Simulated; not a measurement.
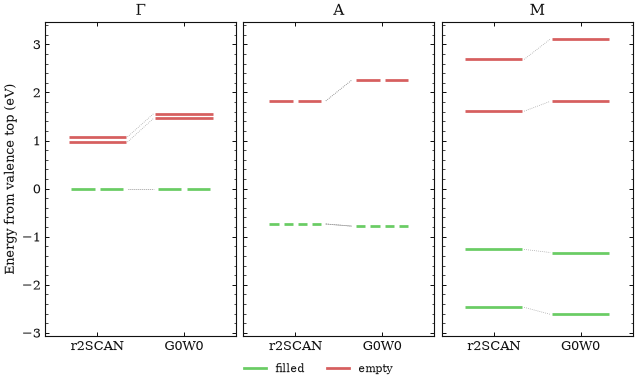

Levels at Γ, A and M in r2SCAN and in G0W0, each set counted from its own valence top. Degenerate partners of corrected states are drawn at the same energy.

System: wurtzite GaAs, space group P6_3mc, 4 atoms in the cell, relaxed with r2SCAN; a = 3.995 Å, c = 6.583 Å (hexagonal axes). Starting point: r2SCAN, built-in PAW set, no spin polarisation, no spin-orbit coupling, 6×6×2 k mesh, 500 eV cutoff, fixed occupations. Many-body step: G0W0 with empty bands 147, screening cutoff 80 eV and frequency treatment contour deformation.

Q: By how much does the gap open?

A: Over the k points that were corrected, the smallest gap goes from 0.97 eV in r2SCAN (direct at Γ) to 1.46 eV in G0W0 (direct at Γ), a change of +0.49 eV (+51 %).

Q: What are the quasiparticle weights at the band edges?

A: The quasiparticle weight (renormalisation factor) lies between 0.73 and 0.78 for the top filled and first empty levels.

Q: Is the correction a rigid shift of the empty levels?

A: Counted from the valence top, the lowest empty level moves by +0.49 eV at Γ, +0.43 eV at A and +0.20 eV at M; over the 11 points that were corrected the shifts run from +0.05 to +0.49 eV: a spread of 0.44 eV on a mean of 0.32 eV, so one scissor shift doesn't describe this level. Only two empty levels a point were corrected, so a higher one could drop under them. At Γ two empty levels change order: the one that is lowest in r2SCAN moves by +0.59 eV. The top filled level also moves against the valence top, by −0.15 eV at K.

| k point | r2SCAN direct gap (eV) | G0W0 direct gap (eV) |
| --- | --- | --- |
| Γ | 0.97 | 1.46 |
| A | 2.56 | 3.04 |
| M | 2.88 | 3.14 |

The k mesh is coarse (spacing up to 0.48 Å⁻¹), so the values aren't converged. The filled d shell of Ga makes such GW gaps lie low. The GW screening of so narrow a gap isn't settled on this k mesh. Spin-orbit coupling is left out, which matters for As. The PAW data sets were made with another functional. The usual form of GaAs is zincblende. Bands, cutoffs and mesh are finite, so these values aren't at the basis limit.

Timing: the run behind this (4 atoms in its input) took 2.2 min of wall time on 2 threads of Arm Neoverse V1, with a peak memory of 0.73 GiB. The command was `dft run input.yaml --threads 2 --pin off --max-ram 3686MiB --backend cpu --events-out ev --progress --plain --runs-dir out`. The host was shared, and the program was a development build.
